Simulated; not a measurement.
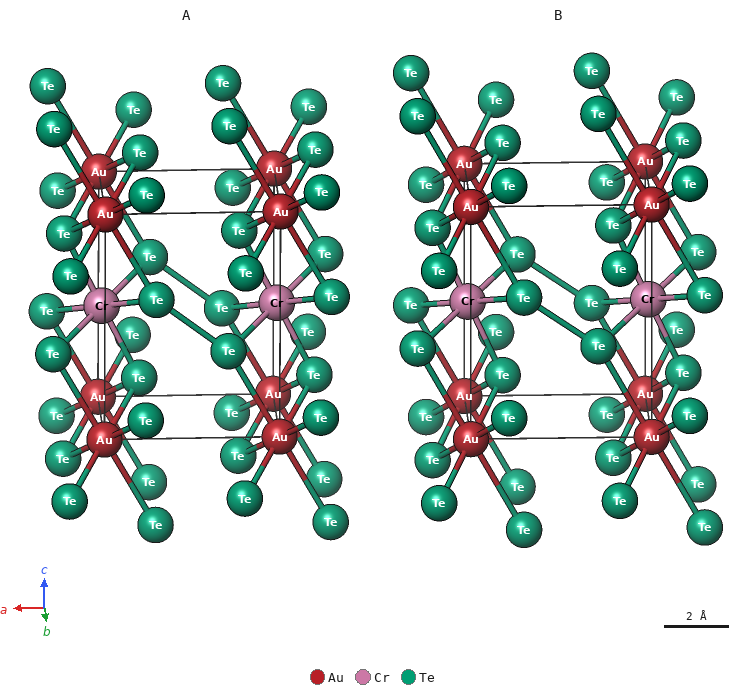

Two geometries of a crystal of CrTe4Au (built on the CrTe4Au-type type): one is the relaxed structure, the other was perturbed away from it. A ball-and-stick model of the cell of the calculation, seen from a free direction.

Level of theory: DFT PBE, scalar-relativistic, plane waves, PAW. Settings: plane-wave cutoff 420 eV; k-point mesh 6 × 8 × 4; occupations gaussian; smearing width 0.05 eV; collinear spin.

Which one is perturbed?

Structure B is the perturbed one. The volume is changed by +7.0 %. The cell's shape and the atoms are relaxed at that volume. The drawn cell changes as follows: a 5.563 → 5.739 Å (+3.2 %), b 4.071 → 4.092 Å (+0.5 %), c 7.574 → 7.815 Å (+3.2 %), β 90.2° → 89.7°; the volume changes by +7.0 %. The largest moves relative to the cell, 0.13 Å, are those of Te atoms. Au and Cr stay in place. Some distances before and after: Au–Te 3.325 → 3.513 Å, Cr–Te 2.758 → 2.778 Å, Cr–Te 2.722 → 2.735 Å, Te–Te 2.892 → 2.900 Å. The space group stays P2/m (No. 10). It costs 8.3 meV per atom. The pressure goes from 0.0 to −1.2 GPa. The absolute magnetisation per cell goes from 3.58 to 3.65 μB (net moment 2.92 and 2.93 μB).

Wall-clock times with 6 atoms in the input: PBE cell relaxation, 2.9 min; PBE fixed-volume relaxation, 2.9 min. They ran on 4 threads of Arm Neoverse V2. Each time covers all that its run computed. The hosts were shared with other jobs. The program was a development build.
